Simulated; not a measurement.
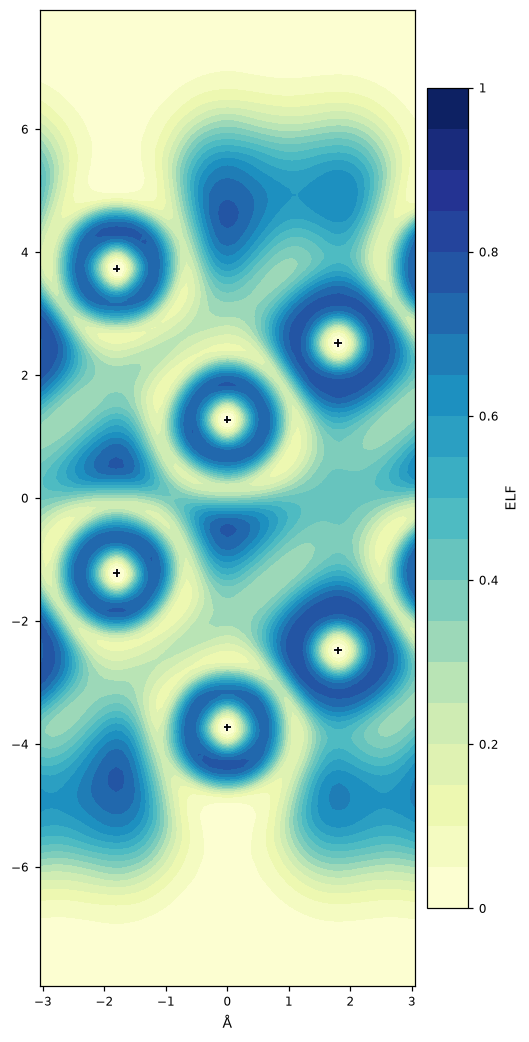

The ELF on a plane through atoms (crosses mark nuclei in the plane).

These are results of DFT PBE, scalar-relativistic, plane waves, PAW, not measurements.

Candidates:
A. Ta, a = 3.32 Å, b = 3.32 Å, c = 3.32 Å, α = 90.00°, β = 90.00°, γ = 90.00°. Space group Im-3m; a cell that goes back to a database of computed crystals (as listed there, or changed since), not necessarily the ambient phase; computed without spin polarisation.
B. CoSn2, a = 6.38 Å, b = 6.38 Å, c = 5.37 Å, α = 90.00°, β = 90.00°, γ = 90.00°. Space group I4/mcm; changed on purpose from its base cell (strain along c alone, the other axes held, atoms relaxed: -2.0 %); computed pressure about 2 GPa in this cell; computed without spin polarisation.
C. Ta2C (slab), a = 3.12 Å, b = 3.12 Å, c = 24.47 Å, α = 90.00°, β = 90.00°, γ = 120.00°. Relaxed with some atoms or directions held in place (force components of up to 0.7 eV/Å remain).

### Which system is this?

Candidate C: Ta2C on the (110) plane of the calculation cell, a cut from vacuum to vacuum, which holds Ta and C. Ta–C (2.20 Å): the ELF peaks at about 0.75 in the valence shell of C, 0.7 Å from its nucleus, and is about 0.25 at the midpoint. Ta–Ta (3.05 Å): the ELF is about 0.25 at the midpoint (no localised pair shows between them).

Wall time of the runs: PBE cell relaxation, 6.6 s; PBE relaxation (2 runs, 6 to 12 atoms), 23 s to 3.5 min each. They ran on one thread of Arm Neoverse V2 or Intel Xeon 6975P-C (Granite Rapids). The times give a sense of scale, and aren't a controlled comparison. The hosts were shared with other jobs. The program was a development build.
